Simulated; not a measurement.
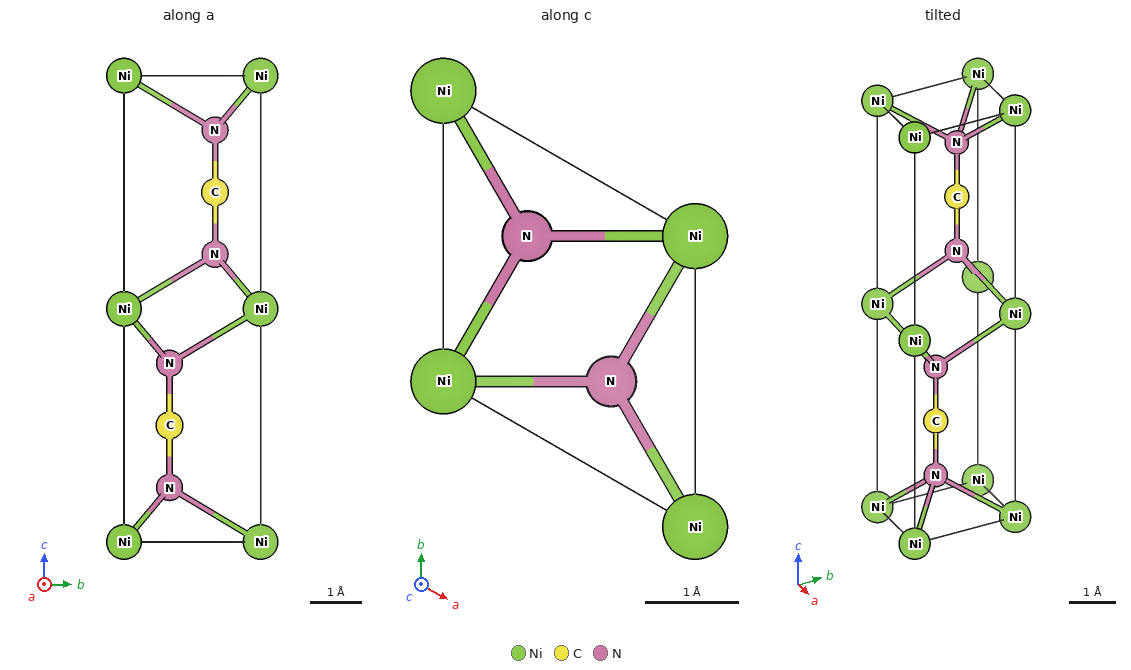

Crystal structure, ball-and-stick style, seen along the a axis, along the c axis and slightly off an axis. The lines enclose the conventional unit cell; boundary atoms appear with their images.

> Which compound is drawn?

NiCN2. The cell holds 2 Ni, 2 C, 4 N, counting shared atoms by their share.

> Identify the space group.

P6_3/mmc (No. 194), with Ni on 2a, C on 2d and N on 4f.

> Which prototype does it follow?

Delafossite (2H) type.

> In how many dimensions do the bonds extend?

The bonds build a three-dimensional framework.

The model was built from a measured structure from the Crystallography Open Database. Atoms and cell were optimised with DFT PBE, scalar-relativistic, plane waves, PAW.

Cost: the PBE cell relaxation behind this (8 atoms in its input) took 3.1 min on 2 threads of Arm Neoverse V1. The host was shared with other jobs. The program was a development build.
